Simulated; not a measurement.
NbN: geometry relaxation (part 1 of 2)

NbN (P6₃/mmc, 4 atoms in the cell), computed with DFT PBE, scalar-relativistic, plane waves, PAW, no spin polarisation.

The structure derives from an entry of the Crystallography Open Database. It belongs to a series of runs on one base structure; here: relaxed at 8 GPa. Figures and captions count atoms from 1; the log counts them from 0 in places.

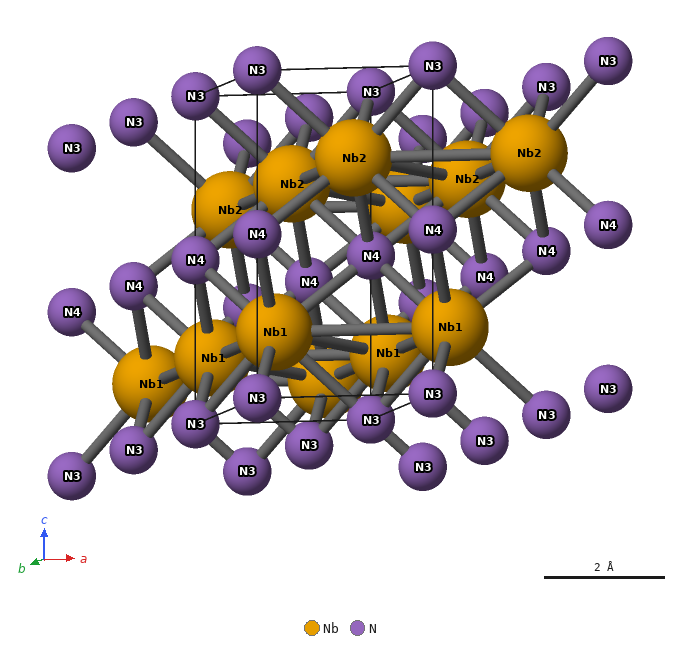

Fig. 1: The starting structure (ball-and-stick view of the cell of the calculation, repeated 2 × 3 × 1, seen at an oblique angle; atoms are numbered from 1 in the order of the input). Near neighbours in the crystal (not all of them lie inside the picture): Nb has 6 N at 2.21 Å and 6 Nb at 2.98 Å; N has 6 Nb at 2.21 Å.

The input:
```yaml
crystal:
  lattice:
    - [2.9755538144, 0.0, 0.0]
    - [-1.4877769072, 2.5769051936, 0.0]
    - [0.0, 0.0, 5.5484396488]
  atoms:
    - { symbol: Nb, position: [0.3333333333, 0.6666666667, 0.25] }
    - { symbol: Nb, position: [0.6666666667, 0.3333333333, 0.75] }
    - { symbol: "N", position: [0.0, 0.0, 0.0] }
    - { symbol: "N", position: [0.0, 0.0, 0.5] }
basis:
  ecutwfc: 420
kpoints:
  mp_grid: { grid: [18, 18, 8] }
hamiltonian:
  xc: pbe
scf:
  occupations: { method: fermi_dirac, width: 0.15 }
output:
  forces: true
  stress: true
  eigenvalues: true
relax:
  adjacent_minimum: "off"
  f_tol: 0.001
  max_steps: 60
  cell: { stress_tol: 0.02, p_target: 8.0 }
```

Launch command:
```bash
dft run input.yaml --threads 1 --pin off --max-ram 3072MiB --backend cpu --events-out ev --progress --plain --runs-dir out
```

What the program printed:
```
band count auto-derived: 23 (N_el = 36.0; filled up to band 18; 22 by the electrons, moments and atoms)
Engine: dft, x86_64-unknown-linux-gnu
Pseudopotentials: kind: paw
Pseudopotential: Nb, paw, valence charge 13, recommended cutoff 420 eV (normal), Nb.paw
Pseudopotential: N, paw, valence charge 5, recommended cutoff 420 eV (normal), N.paw
Functional definition: PBE
  parameter kappa = 0.804
  parameter beta = 0.06672455060314922
  exchange = pbe_x(kappa = kappa, mu = beta*pi^2/3)
  correlation = pbe_c(beta = beta)
Crystal: 4 atoms, lattice volume = 42.544 Å³
Basis set: ecut = 420 eV, 835 PW (Γ), exchange–correlation on 40×40×80 points (8 copies of the dense FFT grid, shifted against one another)
Bands: 23, of which v1, the nominal top of the filled ones, is band 18 counted from 1 (17 counted from 0)
Symmetry: 24 space group operations
Space group: P63/mmc (ITA 194), of the structure as read, at distance tolerance 3.5e-5 Å
k-points: 185 of 2592
Non-local potential: Nb, projectors of the file, l = 0: 3, l = 1: 2, l = 2: 2, l = 3: 1
Non-local potential: N, projectors of the file, l = 0: 2, l = 1: 2, l = 2: 1
PAW form: soft (Blöchl's): semilocal exchange-correlation on the pseudo side does not see the compensation charge
PAW one-centre angular grid: Nb, 590 points (default); XC on 64 Gauss nodes
PAW one-centre angular grid: N, 110 points (default); XC on 64 Gauss nodes
Initial density: superposition of atomic densities (neutral atoms: chi_scale 0, normalization atom), corrected by the library's trained network
Initial wavefunctions: pseudopotential atomic-orbital guess
Functional: x = pbe(κ = 0.804, μ = 0.2195149727645171), c = pbe(β = 0.06672455060314922)
SCF iter   1: F=—  HF=-9877.069127 eV  |F-HF|=—  |Δ(HF+E_count)|=         —  Δρ=1.12e-2  dr2=2.22e-2  ethr=1.77e-3  ⟨swp⟩=5.0  Hψ=18506  notcnv=0
preconditioner: auto → Kerker (q_TF=auto, 2.653 Å⁻¹)  [metal: Δε(μ)=0.071 eV  Ē_g=9.280 eV  σ=0.150 eV  W_gap=0.12  n_scr=10 (ndim 8)  ℏωp=25.5 eV  f_vac=0.000  D(μ)=0.84/eV (n_scr^D=2)]
SCF iter   2: F=—  HF=-9877.069381 eV  |F-HF|=—  |Δ(HF+E_count)|=   2.54e-4  Δρ=6.57e-3  dr2=8.11e-3  ethr=6.18e-5  ⟨swp⟩=1.0  Hψ=5735  notcnv=0
SCF iter   3: F=—  HF=-9877.069811 eV  |F-HF|=—  |Δ(HF+E_count)|=   4.30e-4  Δρ=1.41e-3  dr2=9.57e-4  ethr=2.25e-5  ⟨swp⟩=2.4  Hψ=6146  notcnv=0
SCF iter   4: F=—  HF=-9877.069632 eV  |F-HF|=—  |Δ(HF+E_count)|=   1.79e-4  Δρ=4.58e-4  dr2=5.72e-5  ethr=2.66e-6  ⟨swp⟩=2.0  Hψ=5705  notcnv=0
SCF iter   5: F=—  HF=-9877.069665 eV  |F-HF|=—  |Δ(HF+E_count)|=   3.30e-5  Δρ=6.74e-5  dr2=1.02e-6  ethr=1.59e-7  ⟨swp⟩=2.7  Hψ=7342  notcnv=0
SCF iter   6: F=-9877.069666 eV  HF=-9877.069666 eV  |F-HF|=1.19e-8  |Δ(HF+E_count)|=   3.24e-7  Δρ=1.31e-5  dr2=6.03e-8  ethr=2.78e-10  ⟨swp⟩=5.9  Hψ=18531  notcnv=0
SCF 1 converged in 6 iterations: F = -9877.069666 eV  dr2 = 6.03e-8
  greatest PAW one-centre occupation: 0.998 electrons in one spin orbital (limit 2), on the Nb atom at site 1 (counted from 0), in its partial waves of l = 0
relax step   1: F+E_penalty+E_count = -9877.06966551 eV  Δ(F+E_penalty+E_count) = +0.000e0 eV  max|allowed force component| = 9.252e-17 eV/Å  Δτ_max = 0.0000 Å  P = +2.999 GPa  Ω = 42.544 Å³  (6 SCF iters, dr2 threshold 1.00e-7 eV, accepted)
Crystal: 4 atoms, lattice volume = 41.616 Å³
Basis set: ecut = 420 eV, 799 PW (Γ), exchange–correlation on 40×40×80 points (8 copies of the dense FFT grid, shifted against one another)
Initial density: handed on by an earlier stage of this run
Initial wavefunctions: those handed on with the density
iter 1 solved again at ethr=1.85e-5 eV; its pass at ethr=3.10e-3 eV (dr2=6.67e-3 eV) is discarded
SCF iter   1: F=—  HF=-9877.032751 eV  |F-HF|=—  |Δ(HF+E_count)|=         —  Δρ=4.22e-3  dr2=7.00e-3  ethr=1.85e-5  ⟨swp⟩=1.1  Hψ=24930  notcnv=0
preconditioner: auto → Kerker (q_TF=auto, 2.663 Å⁻¹)  [metal: Δε(μ)=0.075 eV  Ē_g=9.494 eV  σ=0.150 eV  W_gap=0.12  n_scr=10 (ndim 8)  ℏωp=25.7 eV  f_vac=0.000  D(μ)=0.80/eV (n_scr^D=2)]
SCF iter   2: F=—  HF=-9877.031239 eV  |F-HF|=—  |Δ(HF+E_count)|=   1.51e-3  Δρ=1.08e-3  dr2=3.10e-4  ethr=1.85e-5  ⟨swp⟩=2.0  Hψ=5819  notcnv=0
SCF iter   3: F=—  HF=-9877.031264 eV  |F-HF|=—  |Δ(HF+E_count)|=   2.47e-5  Δρ=6.08e-4  dr2=1.03e-4  ethr=8.61e-7  ⟨swp⟩=1.0  Hψ=4255  notcnv=0
SCF iter   4: F=—  HF=-9877.031260 eV  |F-HF|=—  |Δ(HF+E_count)|=   4.38e-6  Δρ=9.45e-5  dr2=3.38e-6  ethr=2.87e-7  ⟨swp⟩=2.8  Hψ=7660  notcnv=0
SCF iter   5: F=-9877.031260 eV  HF=-9877.031260 eV  |F-HF|=4.90e-8  |Δ(HF+E_count)|=   3.18e-8  Δρ=1.46e-5  dr2=1.16e-7  ethr=1.11e-9  ⟨swp⟩=5.7  Hψ=17774  notcnv=0
SCF 2 converged in 5 iterations: F = -9877.031260 eV  dr2 = 1.16e-7
relax step   2: F+E_penalty+E_count = -9877.03125961 eV  Δ(F+E_penalty+E_count) = +3.841e-2 eV  max|allowed force component| = 7.401e-17 eV/Å  Δτ_max = 0.0000 Å  P = +10.657 GPa  Ω = 41.616 Å³  energy of the carried Pulay correction = +2.447e-3 eV  (5 SCF iters, dr2 threshold 4.00e-7 eV, accepted)
Crystal: 4 atoms, lattice volume = 41.911 Å³
iter 1 solved again at ethr=1.94e-6 eV; its pass at ethr=3.10e-3 eV (dr2=6.99e-4 eV) is discarded
SCF iter   1: F=—  HF=-9877.049425 eV  |F-HF|=—  |Δ(HF+E_count)|=         —  Δρ=1.50e-3  dr2=7.48e-4  ethr=1.94e-6  ⟨swp⟩=2.0  Hψ=27698  notcnv=0
preconditioner: auto → Kerker (q_TF=auto, 2.660 Å⁻¹)  [metal: Δε(μ)=0.071 eV  Ē_g=9.421 eV  σ=0.150 eV  W_gap=0.12  n_scr=10 (ndim 8)  ℏωp=25.7 eV  f_vac=0.000  D(μ)=0.83/eV (n_scr^D=2)]
SCF iter   2: F=—  HF=-9877.049301 eV  |F-HF|=—  |Δ(HF+E_count)|=   1.24e-4  Δρ=6.10e-4  dr2=1.11e-4  ethr=1.94e-6  ⟨swp⟩=2.0  Hψ=5728  notcnv=0
SCF iter   3: F=—  HF=-9877.049326 eV  |F-HF|=—  |Δ(HF+E_count)|=   2.46e-5  Δρ=3.14e-4  dr2=3.35e-5  ethr=3.08e-7  ⟨swp⟩=1.0  Hψ=4255  notcnv=0
SCF iter   4: F=—  HF=-9877.049322 eV  |F-HF|=—  |Δ(HF+E_count)|=   4.01e-6  Δρ=4.54e-5  dr2=5.48e-7  ethr=9.32e-8  ⟨swp⟩=2.5  Hψ=7209  notcnv=0
SCF iter   5: F=-9877.049322 eV  HF=-9877.049322 eV  |F-HF|=2.07e-9  |Δ(HF+E_count)|=   1.60e-8  Δρ=5.22e-6  dr2=7.85e-9  ethr=1.11e-9  ⟨swp⟩=5.0  Hψ=16907  notcnv=0
SCF 3 converged in 5 iterations: F = -9877.049322 eV  dr2 = 7.85e-9
relax step   3: F+E_penalty+E_count = -9877.04932192 eV  Δ(F+E_penalty+E_count) = -1.806e-2 eV  max|allowed force component| = 1.966e-17 eV/Å  Δτ_max = 0.0000 Å  P = +8.125 GPa  Ω = 41.911 Å³  energy of the carried Pulay correction = +1.657e-3 eV  (5 SCF iters, dr2 threshold 4.00e-7 eV, accepted)
Crystal: 4 atoms, lattice volume = 41.928 Å³
iter 1 solved again at ethr=5.28e-8 eV; its pass at ethr=3.10e-3 eV (dr2=1.90e-5 eV) is discarded
SCF iter   1: F=—  HF=-9877.050246 eV  |F-HF|=—  |Δ(HF+E_count)|=         —  Δρ=2.30e-4  dr2=1.87e-5  ethr=5.28e-8  ⟨swp⟩=3.0  Hψ=24617  notcnv=0
preconditioner: auto → Kerker (q_TF=auto, 2.660 Å⁻¹)  [metal: Δε(μ)=0.072 eV  Ē_g=9.421 eV  σ=0.150 eV  W_gap=0.12  n_scr=10 (ndim 8)  ℏωp=25.6 eV  f_vac=0.000  D(μ)=0.82/eV (n_scr^D=2)]
SCF iter   2: F=—  HF=-9877.050272 eV  |F-HF|=—  |Δ(HF+E_count)|=   2.61e-5  Δρ=1.22e-4  dr2=4.59e-6  ethr=5.21e-8  ⟨swp⟩=2.0  Hψ=5332  notcnv=0
SCF iter   3: F=—  HF=-9877.050271 eV  |F-HF|=—  |Δ(HF+E_count)|=   5.98e-7  Δρ=4.89e-5  dr2=1.09e-6  ethr=1.28e-8  ⟨swp⟩=2.2  Hψ=5534  notcnv=0
SCF iter   4: F=-9877.050271 eV  HF=-9877.050271 eV  |F-HF|=1.68e-9  |Δ(HF+E_count)|=   2.40e-7  Δρ=9.76e-6  dr2=2.04e-8  ethr=1.11e-9  ⟨swp⟩=4.2  Hψ=13997  notcnv=0
SCF 4 converged in 4 iterations: F = -9877.050271 eV  dr2 = 2.04e-8
relax step   4: F+E_penalty+E_count = -9877.05027109 eV  Δ(F+E_penalty+E_count) = -9.492e-4 eV  max|allowed force component| = 3.701e-17 eV/Å  Δτ_max = 0.0000 Å  P = +7.987 GPa  Ω = 41.928 Å³  energy of the carried Pulay correction = +1.616e-3 eV  (4 SCF iters, dr2 threshold 4.00e-7 eV, accepted)
Initial wavefunctions: pseudopotential atomic-orbital guess (no wavefunctions were taken with the density)
iter 1 solved again at ethr=1.40e-8 eV; its pass at ethr=3.10e-3 eV (dr2=5.02e-6 eV) is discarded
SCF iter   1: F=—  HF=-9877.048721 eV  |F-HF|=—  |Δ(HF+E_count)|=         —  Δρ=7.76e-5  dr2=4.20e-7  ethr=1.40e-8  ⟨swp⟩=3.2  Hψ=31488  notcnv=0
SCF iter   2: F=—  HF=-9877.048750 eV  |F-HF|=—  |Δ(HF+E_count)|=   2.92e-5  Δρ=4.02e-5  dr2=1.01e-7  ethr=1.17e-9  ⟨swp⟩=2.0  Hψ=5922  notcnv=0
SCF iter   3: F=—  HF=-9877.048750 eV  |F-HF|=—  |Δ(HF+E_count)|=   1.88e-7  Δρ=1.27e-5  dr2=9.99e-9  ethr=2.81e-10  ⟨swp⟩=2.4  Hψ=5723  notcnv=0
SCF iter   4: F=—  HF=-9877.048750 eV  |F-HF|=—  |Δ(HF+E_count)|=   2.00e-8  Δρ=8.86e-7  dr2=2.83e-10  ethr=2.77e-11  ⟨swp⟩=2.0  Hψ=5912  notcnv=0
SCF iter   5: F=—  HF=-9877.048750 eV  |F-HF|=—  |Δ(HF+E_count)|=  3.46e-11  Δρ=1.62e-7  dr2=8.25e-12  ethr=1.00e-12  ⟨swp⟩=2.4  Hψ=5999  notcnv=0
SCF iter   6: F=-9877.048750 eV  HF=-9877.048750 eV  |F-HF|=3.64e-12  |Δ(HF+E_count)|=    0.00e0  Δρ=2.75e-8  dr2=2.23e-13  ethr=1.00e-12  ⟨swp⟩=5.0  Hψ=16125  notcnv=0
SCF 5 converged in 6 iterations: F = -9877.048750 eV  dr2 = 2.23e-13
relax step   5: F+E_penalty+E_count = -9877.04875049 eV  Δ(F+E_penalty+E_count) = +1.521e-3 eV  max|allowed force component| = 1.850e-17 eV/Å  Δτ_max = 0.0000 Å  P = +7.933 GPa  Ω = 41.928 Å³  stress off target by 6.87e-2 GPa  SCF on the basis re-selected at this cell (its energy is not comparable with the rows above)  (6 SCF iters)
basis re-selected at this cell: Δ(F+E_penalty+E_count) = +1.521e-3 eV, ΔP = -0.054 GPa vs the last step (what re-selecting the basis moved, of the pressure what is left beyond the Pulay correction that the steps carried, after the strain that the cell walked since its last selection, with what the two solves' SCF thresholds leave and, on support functions, any second-order correction that the steps lacked; it is no measure of the basis error at this ecutwfc). This SCF's stress stands 6.87e-2 GPa from its target on what of the cell is left free (relax.cell.stress_tol is 2.00e-2 GPa) and its largest allowed force component is 1.85e-17 eV/Å (relax.f_tol is 1.00e-3 eV/Å): not within both, so this SCF does not close the relaxation
Crystal: 4 atoms, lattice volume = 41.920 Å³
iter 1 solved again at ethr=1.93e-9 eV; its pass at ethr=3.10e-3 eV (dr2=6.94e-7 eV) is discarded
SCF iter   1: F=—  HF=-9877.048352 eV  |F-HF|=—  |Δ(HF+E_count)|=         —  Δρ=3.67e-5  dr2=5.62e-7  ethr=1.93e-9  ⟨swp⟩=2.6  Hψ=23498  notcnv=0
preconditioner: auto → Kerker (q_TF=auto, 2.660 Å⁻¹)  [metal: Δε(μ)=0.072 eV  Ē_g=9.423 eV  σ=0.150 eV  W_gap=0.12  n_scr=10 (ndim 8)  ℏωp=25.6 eV  f_vac=0.000  D(μ)=0.82/eV (n_scr^D=2)]
SCF iter   2: F=—  HF=-9877.048380 eV  |F-HF|=—  |Δ(HF+E_count)|=   2.84e-5  Δρ=8.57e-6  dr2=1.91e-8  ethr=1.56e-9  ⟨swp⟩=2.0  Hψ=5795  notcnv=0
SCF iter   3: F=-9877.048380 eV  HF=-9877.048380 eV  |F-HF|=1.07e-9  |Δ(HF+E_count)|=  5.35e-10  Δρ=4.66e-6  dr2=5.40e-9  ethr=3.28e-11  ⟨swp⟩=4.0  Hψ=12846  notcnv=0
SCF 6 converged in 3 iterations: F = -9877.048380 eV  dr2 = 5.40e-9
relax step   6: F+E_penalty+E_count = -9877.04838001 eV  Δ(F+E_penalty+E_count) = +3.705e-4 eV  max|allowed force component| = 9.021e-17 eV/Å  Δτ_max = 0.0000 Å  P = +7.998 GPa  Ω = 41.920 Å³  energy of the carried Pulay correction = +2.081e-5 eV  (3 SCF iters, dr2 threshold 1.18e-8 eV, accepted)
iter 1 solved again at ethr=1.02e-8 eV; its pass at ethr=3.10e-3 eV (dr2=3.66e-6 eV) is discarded
SCF iter   1: F=—  HF=-9877.048329 eV  |F-HF|=—  |Δ(HF+E_count)|=         —  Δρ=4.98e-6  dr2=5.58e-9  ethr=1.02e-8  ⟨swp⟩=3.4  Hψ=31753  notcnv=0
SCF iter   2: F=—  HF=-9877.048358 eV  |F-HF|=—  |Δ(HF+E_count)|=   2.85e-5  Δρ=2.91e-6  dr2=2.29e-9  ethr=1.55e-11  ⟨swp⟩=2.0  Hψ=7585  notcnv=0
SCF iter   3: F=—  HF=-9877.048358 eV  |F-HF|=—  |Δ(HF+E_count)|=  6.55e-11  Δρ=1.36e-6  dr2=5.53e-10  ethr=6.37e-12  ⟨swp⟩=2.0  Hψ=6057  notcnv=0
SCF iter   4: F=—  HF=-9877.048358 eV  |F-HF|=—  |Δ(HF+E_count)|=  8.37e-11  Δρ=3.65e-7  dr2=3.15e-11  ethr=1.54e-12  ⟨swp⟩=2.3  Hψ=6160  notcnv=0
SCF iter   5: F=-9877.048358 eV  HF=-9877.048358 eV  |F-HF|=0.00e0  |Δ(HF+E_count)|=  3.64e-12  Δρ=1.24e-7  dr2=5.93e-12  ethr=1.00e-12  ⟨swp⟩=5.5  Hψ=17065  notcnv=0
SCF 7 converged in 5 iterations: F = -9877.048358 eV  dr2 = 5.93e-12
relax step   7: F+E_penalty+E_count = -9877.04835758 eV  Δ(F+E_penalty+E_count) = +2.243e-5 eV  max|allowed force component| = 1.180e-16 eV/Å  Δτ_max = 0.0000 Å  P = +7.998 GPa  Ω = 41.920 Å³  stress off target by 1.79e-3 GPa  SCF on the basis re-selected at this cell (its energy is not comparable with the rows above)  (5 SCF iters)
```

Run time: the PBE cell relaxation behind this (4 atoms in its input) needed 39 s on one thread of Intel Xeon Platinum 8488C (Sapphire Rapids), with a peak memory of 0.5 GiB. The host was shared with other jobs. The program was a development build.
